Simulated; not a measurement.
## Run report: WTe2, geometry relaxation (part 1 of 3)

System: WTe2 (9 atoms in the cell).
Method: DFT PBE+D3(BJ), scalar-relativistic, plane waves, PAW, PAW set soft_1, no spin polarisation.

The structure derives from a Materials Project entry.

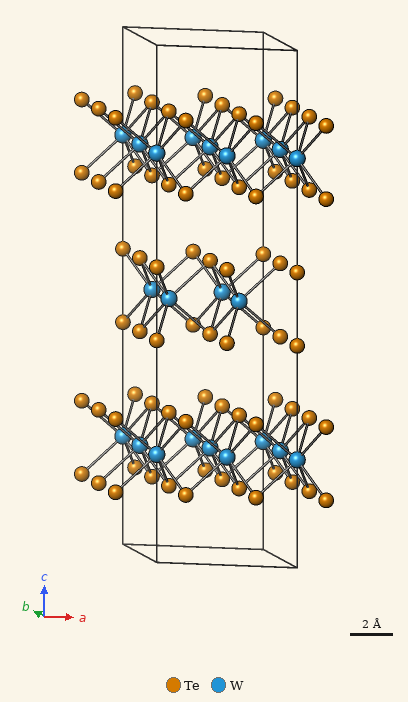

*The starting structure (ball-and-stick view of the 2 × 2 repeat of the cell, with the vacuum cut short, seen slightly off an axis; bonded neighbours outside the cell are drawn too).*

## Input
```yaml
crystal:
  lattice:
    - [3.5618964625, 0.0, 0.0]
    - [-1.7809482313, 3.0846928222, 0.0]
    - [0.0, 0.0, 31.94851167]
  atoms:
    - { symbol: Te, position: [0.0, 0.0, 0.05624042] }
    - { symbol: Te, position: [0.33333333, 0.66666667, 0.71270195] }
    - { symbol: Te, position: [0.33333333, 0.66666667, 0.17489627] }
    - { symbol: Te, position: [0.33333333, 0.66666667, 0.82510373] }
    - { symbol: Te, position: [0.33333333, 0.66666667, 0.28729805] }
    - { symbol: Te, position: [0.0, 0.0, 0.94375958] }
    - { symbol: W, position: [0.0, 0.0, 0.76887451] }
    - { symbol: W, position: [0.0, 0.0, 0.23112549] }
    - { symbol: W, position: [0.33333333, 0.66666667, 0.0] }
basis:
  ecutwfc: 420
kpoints:
  mp_grid: { grid: [9, 9, 1] }
hamiltonian:
  xc: pbe
  pseudopotentials: { kind: paw, paw: { folder: soft_1 } }
  dispersion: d3bj
scf:
  occupations: { method: gaussian, width: 0.02 }
output:
  forces: true
  stress: true
  eigenvalues: true
  write_density: true
  write_potential: true
  elf: true
  volumetric_format: npy
relax:
  adjacent_minimum: "off"
  f_tol: 0.005
  max_steps: 80
  cell: { stress_tol: 0.05 }
```

Run on 4 threads of Arm Neoverse N1, 98 GiB of memory available, shared host.

Run as:
```bash
dft run input.yaml --threads 4 --pin off --max-ram 8192MiB --backend cpu --events-out ev --progress --plain --runs-dir out
```

## The program's output
```
Engine: dft, aarch64-unknown-linux-gnu
Pseudopotentials: kind: paw
Pseudopotential: Te, paw, valence charge 16, recommended cutoff 420 eV (normal), [file]
Pseudopotential: W, paw, valence charge 14, recommended cutoff 420 eV (normal), [file]
Functional definition: PBE
  parameter kappa = 0.804
  parameter beta = 0.06672455060314922
  exchange = pbe_x(kappa = kappa, mu = beta*pi^2/3)
  correlation = pbe_c(beta = beta)
Crystal: 9 atoms, lattice volume = 351.030 Å³
Basis set: ecut = 420 eV, 6773 PW (Γ), exchange–correlation on 48×48×432 points (8 copies of the dense FFT grid, shifted against one another)
Bands: 83, of which v1, the nominal top of the filled ones, is band 69 counted from 1 (68 counted from 0)
Symmetry: 12 space group operations
Space group: P-6m2 (ITA 187), of the structure as read, at distance tolerance 7.1e-5 Å
k-points: 12 of 81 (time reversal used)
Non-local potential: Te, projectors of the file, l = 0: 2, l = 1: 2, l = 2: 2, l = 3: 1
Non-local potential: W, projectors of the file, l = 0: 3, l = 1: 2, l = 2: 2, l = 3: 1
PAW form: soft (Blöchl's): semilocal exchange-correlation on the pseudo side does not see the compensation charge
PAW one-centre angular grid: Te, 590 points (default); XC on 64 Gauss nodes
PAW one-centre angular grid: W, 590 points (default); XC on 64 Gauss nodes
Initial density: superposition of atomic densities (neutral atoms: chi_scale 0, normalization atom)
Initial wavefunctions: pseudopotential atomic-orbital guess
Functional: x = pbe(κ = 0.804, μ = 0.2195149727645171), c = pbe(β = 0.06672455060314922)
SCF iter   1: F=—  HF=-73043.801848 eV  |F-HF|=—  |Δ(HF+E_count)|=         —  Δρ=2.34e-2  dr2=5.95e0  ethr=3.10e-3  ⟨swp⟩=8.2  Hψ=4183  notcnv=0
preconditioner: auto → Resta (q_TF=auto, 2.335 Å⁻¹)  ε∞=4.8  [insulator: Δε(μ)=0.765 eV  Ē_g=7.478 eV  σ=0.020 eV  W_gap=1.00  n_scr=88 (ndim 8)  ℏωp=14.6 eV  f_vac=0.322  D(μ)=0.00/eV (n_scr^D=0)  ε∞_Penn≈4.8  vacuum switching on, ρ_ref=4.1e-3 e/Å³]
SCF iter   2: F=—  HF=-73042.969058 eV  |F-HF|=—  |Δ(HF+E_count)|=   8.33e-1  Δρ=1.54e-2  dr2=9.61e-1  ethr=3.10e-3  ⟨swp⟩=2.8  Hψ=1382  notcnv=0  defer=72
SCF iter   3: F=—  HF=-73042.806316 eV  |F-HF|=—  |Δ(HF+E_count)|=   1.63e-1  Δρ=6.63e-3  dr2=3.60e-1  ethr=6.96e-4  ⟨swp⟩=2.2  Hψ=1296  notcnv=0  defer=72
SCF iter   4: F=—  HF=-73042.752386 eV  |F-HF|=—  |Δ(HF+E_count)|=   5.39e-2  Δρ=1.47e-3  dr2=1.16e-2  ethr=2.61e-4  ⟨swp⟩=2.3  Hψ=1301  notcnv=0  defer=72
SCF iter   5: F=—  HF=-73042.753936 eV  |F-HF|=—  |Δ(HF+E_count)|=   1.55e-3  Δρ=4.59e-4  dr2=3.22e-3  ethr=8.38e-6  ⟨swp⟩=2.7  Hψ=1578  notcnv=0  defer=72
SCF iter   6: F=—  HF=-73042.754271 eV  |F-HF|=—  |Δ(HF+E_count)|=   3.35e-4  Δρ=3.04e-4  dr2=1.31e-3  ethr=2.33e-6  ⟨swp⟩=2.0  Hψ=1197  notcnv=0  defer=72
SCF iter   7: F=—  HF=-73042.754179 eV  |F-HF|=—  |Δ(HF+E_count)|=   9.20e-5  Δρ=1.11e-4  dr2=1.23e-4  ethr=9.46e-7  ⟨swp⟩=2.0  Hψ=1166  notcnv=0  defer=72
SCF iter   8: F=—  HF=-73042.754192 eV  |F-HF|=—  |Δ(HF+E_count)|=   1.33e-5  Δρ=2.59e-5  dr2=6.24e-6  ethr=8.89e-8  ⟨swp⟩=2.3  Hψ=1272  notcnv=0  defer=72
SCF iter   9: F=—  HF=-73042.754372 eV  |F-HF|=—  |Δ(HF+E_count)|=   1.80e-4  Δρ=1.46e-5  dr2=5.19e-6  ethr=4.52e-9  ⟨swp⟩=2.7  Hψ=1326  notcnv=0  defer=72
SCF iter  10: F=—  HF=-73042.754372 eV  |F-HF|=—  |Δ(HF+E_count)|=   1.11e-7  Δρ=5.23e-6  dr2=5.01e-7  ethr=3.76e-9  ⟨swp⟩=2.0  Hψ=1143  notcnv=0  defer=72
SCF iter  11: F=-73042.754372 eV  HF=-73042.754372 eV  |F-HF|=1.59e-8  |Δ(HF+E_count)|=   7.04e-8  Δρ=1.78e-6  dr2=1.54e-8  ethr=7.25e-11  ⟨swp⟩=19.3  Hψ=8247  notcnv=0
SCF 1 converged in 11 iterations: F = -73042.754372 eV  dr2 = 1.54e-8
  greatest PAW one-centre occupation: 0.999 electrons in one spin orbital (limit 2), on the W atom at site 7 (counted from 0), in its partial waves of l = 0
relax step   1: F+E_penalty+E_count = -73042.75437183 eV  Δ(F+E_penalty+E_count) = +0.000e0 eV  max|allowed force component| = 2.366e-1 eV/Å  Δτ_max = 0.0000 Å  P = -1.062 GPa  Ω = 351.030 Å³  (11 SCF iters, dr2 threshold 1.00e-7 eV, accepted)
Crystal: 9 atoms, lattice volume = 320.208 Å³
Basis set: ecut = 420 eV, 6261 PW (Γ), exchange–correlation on 48×48×432 points (8 copies of the dense FFT grid, shifted against one another)
Initial density: handed on by an earlier stage of this run
Initial wavefunctions: those handed on with the density
iter 1 solved again at ethr=1.69e-4 eV; its pass at ethr=3.10e-3 eV (dr2=2.34e-1 eV) is discarded
SCF iter   1: F=—  HF=-73042.828812 eV  |F-HF|=—  |Δ(HF+E_count)|=         —  Δρ=6.44e-3  dr2=2.37e-1  ethr=1.69e-4  ⟨swp⟩=2.7  Hψ=5261  notcnv=0
preconditioner: auto → Resta (q_TF=auto, 2.371 Å⁻¹)  ε∞=5.1  [insulator: Δε(μ)=0.914 eV  Ē_g=7.566 eV  σ=0.020 eV  W_gap=1.00  n_scr=88 (ndim 8)  ℏωp=15.2 eV  f_vac=0.315  D(μ)=0.00/eV (n_scr^D=0)  ε∞_Penn≈5.1  vacuum switching on, ρ_ref=4.2e-3 e/Å³]
SCF iter   2: F=—  HF=-73042.798394 eV  |F-HF|=—  |Δ(HF+E_count)|=   3.04e-2  Δρ=3.87e-3  dr2=4.36e-2  ethr=1.69e-4  ⟨swp⟩=3.0  Hψ=1415  notcnv=0
SCF iter   3: F=—  HF=-73042.793527 eV  |F-HF|=—  |Δ(HF+E_count)|=   4.87e-3  Δρ=1.76e-3  dr2=1.76e-2  ethr=3.16e-5  ⟨swp⟩=3.2  Hψ=1496  notcnv=0  defer=1
SCF iter   4: F=—  HF=-73042.792400 eV  |F-HF|=—  |Δ(HF+E_count)|=   1.13e-3  Δρ=3.88e-4  dr2=1.36e-3  ethr=1.27e-5  ⟨swp⟩=2.6  Hψ=1363  notcnv=0  defer=1
SCF iter   5: F=—  HF=-73042.792506 eV  |F-HF|=—  |Δ(HF+E_count)|=   1.05e-4  Δρ=2.66e-4  dr2=1.56e-3  ethr=9.82e-7  ⟨swp⟩=2.4  Hψ=1378  notcnv=0
SCF iter   6: F=—  HF=-73042.792397 eV  |F-HF|=—  |Δ(HF+E_count)|=   1.09e-4  Δρ=7.17e-5  dr2=4.83e-5  ethr=9.82e-7  ⟨swp⟩=2.0  Hψ=1120  notcnv=0
SCF iter   7: F=—  HF=-73042.792574 eV  |F-HF|=—  |Δ(HF+E_count)|=   1.77e-4  Δρ=3.21e-5  dr2=1.32e-5  ethr=3.50e-8  ⟨swp⟩=2.2  Hψ=1306  notcnv=0
SCF iter   8: F=—  HF=-73042.792574 eV  |F-HF|=—  |Δ(HF+E_count)|=   3.00e-7  Δρ=2.12e-5  dr2=6.81e-6  ethr=9.55e-9  ⟨swp⟩=2.0  Hψ=1248  notcnv=0
SCF iter   9: F=—  HF=-73042.792573 eV  |F-HF|=—  |Δ(HF+E_count)|=   4.08e-7  Δρ=9.10e-6  dr2=1.21e-6  ethr=4.94e-9  ⟨swp⟩=1.9  Hψ=1104  notcnv=0
SCF iter  10: F=-73042.792573 eV  HF=-73042.792573 eV  |F-HF|=7.29e-8  |Δ(HF+E_count)|=   1.02e-7  Δρ=2.52e-6  dr2=8.69e-8  ethr=6.52e-10  ⟨swp⟩=14.2  Hψ=7801  notcnv=0
SCF 2 converged in 10 iterations: F = -73042.792573 eV  dr2 = 8.69e-8
relax step   2: F+E_penalty+E_count = -73042.79257317 eV  Δ(F+E_penalty+E_count) = -3.820e-2 eV  max|allowed force component| = 4.679e-1 eV/Å  Δτ_max = 0.1948 Å  P = -0.126 GPa  Ω = 320.208 Å³  energy of the carried Pulay correction = +5.479e-3 eV  (10 SCF iters, dr2 threshold 9.00e-7 eV, accepted)
[... from here on the SCF iterations and repeated set-up lines of each step are left out, up to the last step ...]
SCF 3 converged in 11 iterations: F = -73042.951219 eV  dr2 = 1.53e-9
relax step   3: F+E_penalty+E_count = -73042.95121907 eV  Δ(F+E_penalty+E_count) = -1.586e-1 eV  max|allowed force component| = 1.122e-1 eV/Å  Δτ_max = 0.1947 Å  P = -0.118 GPa  Ω = 326.211 Å³  energy of the carried Pulay correction = +4.354e-3 eV  (11 SCF iters, dr2 threshold 9.00e-7 eV, accepted)
SCF 4 converged in 6 iterations: F = -73042.952618 eV  dr2 = 2.73e-7
relax step   4: F+E_penalty+E_count = -73042.95261843 eV  Δ(F+E_penalty+E_count) = -1.399e-3 eV  max|allowed force component| = 4.423e-2 eV/Å  Δτ_max = 0.0125 Å  P = +0.113 GPa  Ω = 326.129 Å³  energy of the carried Pulay correction = +4.369e-3 eV  (6 SCF iters, dr2 threshold 7.86e-7 eV, accepted)
SCF 5 converged in 6 iterations: F = -73042.952909 eV  dr2 = 1.14e-7
relax step   5: F+E_penalty+E_count = -73042.95290910 eV  Δ(F+E_penalty+E_count) = -2.907e-4 eV  max|allowed force component| = 1.710e-3 eV/Å  Δτ_max = 0.0083 Å  P = -0.000 GPa  Ω = 326.223 Å³  energy of the carried Pulay correction = +4.352e-3 eV  (6 SCF iters, dr2 threshold 1.22e-7 eV, accepted)
SCF 6 converged in 10 iterations: F = -73042.952968 eV  dr2 = 2.50e-11
relax step   6: F+E_penalty+E_count = -73042.95296764 eV  Δ(F+E_penalty+E_count) = -5.854e-5 eV  max|allowed force component| = 2.776e-3 eV/Å  Δτ_max = 0.0064 Å  P = -0.011 GPa  Ω = 326.063 Å³  energy of the carried Pulay correction = +4.382e-3 eV  (10 SCF iters, accepted)
SCF 7 converged in 13 iterations: F = -73042.953912 eV  dr2 = 4.54e-11
relax step   7: F+E_penalty+E_count = -73042.95391199 eV  Δ(F+E_penalty+E_count) = -9.443e-4 eV  max|allowed force component| = 2.744e-2 eV/Å  Δτ_max = 0.1007 Å  P = -0.094 GPa  Ω = 322.834 Å³  energy of the carried Pulay correction = +4.984e-3 eV  (13 SCF iters, accepted)
SCF 8 converged in 12 iterations: F = -73042.955927 eV  dr2 = 1.10e-9
relax step   8: F+E_penalty+E_count = -73042.95592677 eV  Δ(F+E_penalty+E_count) = -2.015e-3 eV  max|allowed force component| = 4.081e-2 eV/Å  Δτ_max = 0.1950 Å  P = -0.110 GPa  Ω = 316.463 Å³  energy of the carried Pulay correction = +6.197e-3 eV  (12 SCF iters, dr2 threshold 4.71e-8 eV, accepted)
SCF 9 converged in 10 iterations: F = -73042.958249 eV  dr2 = 9.58e-9
relax step   9: F+E_penalty+E_count = -73042.95824899 eV  Δ(F+E_penalty+E_count) = -2.322e-3 eV  max|allowed force component| = 4.997e-2 eV/Å  Δτ_max = 0.1901 Å  P = -0.049 GPa  Ω = 309.858 Å³  energy of the carried Pulay correction = +7.492e-3 eV  (10 SCF iters, dr2 threshold 1.04e-7 eV, accepted)
SCF 10 converged in 10 iterations: F = -73042.961073 eV  dr2 = 9.66e-9
relax step  10: F+E_penalty+E_count = -73042.96107273 eV  Δ(F+E_penalty+E_count) = -2.824e-3 eV  max|allowed force component| = 4.359e-2 eV/Å  Δτ_max = 0.1950 Å  P = +0.083 GPa  Ω = 303.130 Å³  energy of the carried Pulay correction = +8.852e-3 eV  (10 SCF iters, dr2 threshold 1.56e-7 eV, accepted)
SCF 11 converged in 9 iterations: F = -73042.963606 eV  dr2 = 1.13e-7
relax step  11: F+E_penalty+E_count = -73042.96360587 eV  Δ(F+E_penalty+E_count) = -2.533e-3 eV  max|allowed force component| = 4.639e-2 eV/Å  Δτ_max = 0.1926 Å  P = +0.197 GPa  Ω = 296.424 Å³  energy of the carried Pulay correction = +1.025e-2 eV  (9 SCF iters, dr2 threshold 1.19e-7 eV, accepted)
SCF 12 converged in 9 iterations: F = -73042.966626 eV  dr2 = 9.11e-8
relax step  12: F+E_penalty+E_count = -73042.96662644 eV  Δ(F+E_penalty+E_count) = -3.021e-3 eV  max|allowed force component| = 6.557e-2 eV/Å  Δτ_max = 0.1902 Å  P = +0.156 GPa  Ω = 291.124 Å³  energy of the carried Pulay correction = +1.139e-2 eV  (9 SCF iters, dr2 threshold 2.22e-7 eV, accepted)
SCF 13 converged in 10 iterations: F = -73042.968122 eV  dr2 = 1.64e-8
relax step  13: F+E_penalty+E_count = -73042.96812201 eV  Δ(F+E_penalty+E_count) = -1.496e-3 eV  max|allowed force component| = 1.635e-1 eV/Å  Δτ_max = 0.1958 Å  P = +0.010 GPa  Ω = 285.786 Å³  energy of the carried Pulay correction = +1.256e-2 eV  (10 SCF iters, dr2 threshold 2.69e-7 eV, accepted)
SCF 14 converged in 9 iterations: F = -73042.974149 eV  dr2 = 1.35e-7
relax step  14: F+E_penalty+E_count = -73042.97414934 eV  Δ(F+E_penalty+E_count) = -6.027e-3 eV  max|allowed force component| = 7.811e-2 eV/Å  Δτ_max = 0.1921 Å  P = +0.095 GPa  Ω = 281.029 Å³  energy of the carried Pulay correction = +1.364e-2 eV  (9 SCF iters, dr2 threshold 9.00e-7 eV, accepted)
SCF 15 converged in 9 iterations: F = -73042.977234 eV  dr2 = 1.54e-7
relax step  15: F+E_penalty+E_count = -73042.97723353 eV  Δ(F+E_penalty+E_count) = -3.084e-3 eV  max|allowed force component| = 8.630e-2 eV/Å  Δτ_max = 0.1945 Å  P = +0.092 GPa  Ω = 273.790 Å³  energy of the carried Pulay correction = +1.532e-2 eV  (9 SCF iters, dr2 threshold 3.81e-7 eV, accepted)
SCF 16 converged in 9 iterations: F = -73042.986085 eV  dr2 = 1.66e-7
relax step  16: F+E_penalty+E_count = -73042.98608529 eV  Δ(F+E_penalty+E_count) = -8.852e-3 eV  max|allowed force component| = 3.900e-2 eV/Å  Δτ_max = 0.1913 Å  P = +0.075 GPa  Ω = 271.221 Å³  energy of the carried Pulay correction = +1.594e-2 eV  (9 SCF iters, dr2 threshold 4.65e-7 eV, accepted)
SCF 17 converged in 10 iterations: F = -73042.992890 eV  dr2 = 1.29e-8
relax step  17: F+E_penalty+E_count = -73042.99288977 eV  Δ(F+E_penalty+E_count) = -6.804e-3 eV  max|allowed force component| = 6.787e-2 eV/Å  Δτ_max = 0.1955 Å  P = +0.178 GPa  Ω = 265.003 Å³  energy of the carried Pulay correction = +1.745e-2 eV  (10 SCF iters, dr2 threshold 9.51e-8 eV, accepted)
SCF 18 converged in 9 iterations: F = -73043.003682 eV  dr2 = 9.74e-8
relax step  18: F+E_penalty+E_count = -73043.00368207 eV  Δ(F+E_penalty+E_count) = -1.079e-2 eV  max|allowed force component| = 2.122e-2 eV/Å  Δτ_max = 0.1951 Å  P = -0.053 GPa  Ω = 261.765 Å³  energy of the carried Pulay correction = +1.826e-2 eV  (9 SCF iters, dr2 threshold 6.34e-7 eV, accepted)
SCF 19 converged in 10 iterations: F = -73043.016071 eV  dr2 = 4.70e-8
relax step  19: F+E_penalty+E_count = -73043.01607100 eV  Δ(F+E_penalty+E_count) = -1.239e-2 eV  max|allowed force component| = 5.433e-2 eV/Å  Δτ_max = 0.1948 Å  P = +0.155 GPa  Ω = 256.267 Å³  energy of the carried Pulay correction = +1.967e-2 eV  (10 SCF iters, dr2 threshold 6.68e-8 eV, accepted)
SCF 20 converged in 10 iterations: F = -73043.031189 eV  dr2 = 4.00e-8
relax step  20: F+E_penalty+E_count = -73043.03118927 eV  Δ(F+E_penalty+E_count) = -1.512e-2 eV  max|allowed force component| = 5.727e-2 eV/Å  Δτ_max = 0.1949 Å  P = +0.074 GPa  Ω = 251.996 Å³  energy of the carried Pulay correction = +2.079e-2 eV  (10 SCF iters, dr2 threshold 1.84e-7 eV, accepted)
SCF 21 converged in 9 iterations: F = -73043.049787 eV  dr2 = 1.66e-7
relax step  21: F+E_penalty+E_count = -73043.04978722 eV  Δ(F+E_penalty+E_count) = -1.860e-2 eV  max|allowed force component| = 1.000e-1 eV/Å  Δτ_max = 0.1950 Å  P = +0.237 GPa  Ω = 247.278 Å³  energy of the carried Pulay correction = +2.207e-2 eV  (9 SCF iters, dr2 threshold 2.05e-7 eV, accepted)
SCF 22 converged in 11 iterations: F = -73043.073530 eV  dr2 = 2.38e-9
relax step  22: F+E_penalty+E_count = -73043.07353000 eV  Δ(F+E_penalty+E_count) = -2.374e-2 eV  max|allowed force component| = 8.558e-2 eV/Å  Δτ_max = 0.1950 Å  P = +0.022 GPa  Ω = 243.577 Å³  energy of the carried Pulay correction = +2.309e-2 eV  (11 SCF iters, dr2 threshold 6.25e-7 eV, accepted)
SCF 23 converged in 9 iterations: F = -73043.100623 eV  dr2 = 2.25e-7
relax step  23: F+E_penalty+E_count = -73043.10062296 eV  Δ(F+E_penalty+E_count) = -2.709e-2 eV  max|allowed force component| = 1.862e-1 eV/Å  Δτ_max = 0.1950 Å  P = +0.552 GPa  Ω = 238.352 Å³  energy of the carried Pulay correction = +2.457e-2 eV  (9 SCF iters, dr2 threshold 4.58e-7 eV, accepted)
SCF 24 converged in 9 iterations: F = -73043.129880 eV  dr2 = 9.95e-8
relax step  24: F+E_penalty+E_count = -73043.12987954 eV  Δ(F+E_penalty+E_count) = -2.926e-2 eV  max|allowed force component| = 1.307e-1 eV/Å  Δτ_max = 0.1996 Å  P = -0.915 GPa  Ω = 237.411 Å³  energy of the carried Pulay correction = +2.484e-2 eV  (9 SCF iters, dr2 threshold 9.00e-7 eV, accepted)
SCF 25 converged in 9 iterations: F = -73043.164720 eV  dr2 = 8.22e-8
relax step  25: F+E_penalty+E_count = -73043.16471990 eV  Δ(F+E_penalty+E_count) = -3.484e-2 eV  max|allowed force component| = 2.698e-1 eV/Å  Δτ_max = 0.1951 Å  P = +1.211 GPa  Ω = 229.176 Å³  energy of the carried Pulay correction = +2.727e-2 eV  (9 SCF iters, dr2 threshold 9.00e-7 eV, accepted)
SCF 26 converged in 8 iterations: F = -73043.205578 eV  dr2 = 8.02e-7
relax step  26: F+E_penalty+E_count = -73043.20557842 eV  Δ(F+E_penalty+E_count) = -4.086e-2 eV  max|allowed force component| = 5.036e-2 eV/Å  Δτ_max = 0.1983 Å  P = -0.006 GPa  Ω = 228.000 Å³  energy of the carried Pulay correction = +2.763e-2 eV  (8 SCF iters, dr2 threshold 9.00e-7 eV, accepted)
SCF 27 converged in 9 iterations: F = -73043.207381 eV  dr2 = 1.13e-7
relax step  27: F+E_penalty+E_count = -73043.20738115 eV  Δ(F+E_penalty+E_count) = -1.803e-3 eV  max|allowed force component| = 1.528e-1 eV/Å  Δτ_max = 0.1962 Å  P = +0.356 GPa  Ω = 226.137 Å³  energy of the carried Pulay correction = +2.820e-2 eV  (9 SCF iters, dr2 threshold 1.59e-7 eV, accepted)
SCF 28 converged in 7 iterations: F = -73043.216599 eV  dr2 = 5.72e-7
relax step  28: F+E_penalty+E_count = -73043.21659917 eV  Δ(F+E_penalty+E_count) = -9.218e-3 eV  max|allowed force component| = 7.790e-3 eV/Å  Δτ_max = 0.0485 Å  P = +0.001 GPa  Ω = 226.930 Å³  energy of the carried Pulay correction = +2.796e-2 eV  (7 SCF iters, dr2 threshold 9.00e-7 eV, accepted)
SCF 29 converged in 8 iterations: F = -73043.216667 eV  dr2 = 1.22e-9
relax step  29: F+E_penalty+E_count = -73043.21666658 eV  Δ(F+E_penalty+E_count) = -6.741e-5 eV  max|allowed force component| = 8.051e-3 eV/Å  Δτ_max = 0.0093 Å  P = +0.016 GPa  Ω = 226.620 Å³  energy of the carried Pulay correction = +2.805e-2 eV  (8 SCF iters, dr2 threshold 3.79e-9 eV, rejected (line search))
SCF 30 converged in 9 iterations: F = -73043.216639 eV  dr2 = 4.43e-11
```

The PBE+D3(BJ) cell relaxation behind this (9 atoms in its input) needed 12 min of wall time on 4 threads of Arm Neoverse N1. The machine was shared with other jobs. The program was a development build.
